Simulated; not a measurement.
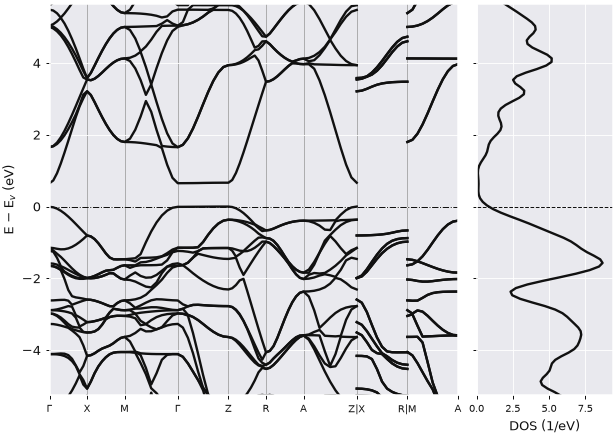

Band structure and density of states. Energies are counted from the top of the valence band. The DOS curve is built from the levels of the k mesh with Gaussians 0.55 eV wide, which also blur the band edges; ripples of that width can come from the mesh.

### What lattice type does the k path imply?

A primitive tetragonal lattice: the path Γ–X–M–Γ–Z–R–A–Z|X–R|M–A runs through the special points of its Brillouin zone.

The material is WO3, space group P4/nmm (No. 129), 8 atoms in the cell; a = 5.303 Å, c = 3.935 Å (tetragonal axes).

PBE, built-in PAW, no spin polarisation, no spin-orbit coupling, 5×5×7 k mesh, 420 eV cutoff.

### What does the band structure say about the gap?

A semiconductor. The gap along this path is 0.65 eV, from the valence-band top at Z to the conduction-band bottom at Γ; the smallest direct gap, at Γ, is only slightly larger at 0.66 eV. At Z the lowest conduction band lies only 0.01 eV higher. At Γ the top valence band lies only 0.01 eV lower.

### How many bands meet at the valence-band top?

The top valence level at Z is a single band, not degenerate (spin aside).

The cell was measured hot, at 1200 K. Forces of over 1 eV/Å show positions far from the minimum, so gaps and moduli don't describe the material at rest. Spin-orbit coupling is left out, which matters for W. LDA, GGA and most meta-GGA functionals understate gaps. The cell is at 8 GPa in this functional. The usual form of WO3 is monoclinic.

The PBE band structure behind this (8 atoms in its input) took 5.6 s on 4 threads of Arm Neoverse V2, with a peak memory of 0.54 GiB. Launch command: `dft run input.yaml --threads 4 --pin off --max-ram 11264MiB --backend cpu --events-out ev --progress --plain --runs-dir out`. The host was shared, so the time is rough. The program was a development build.
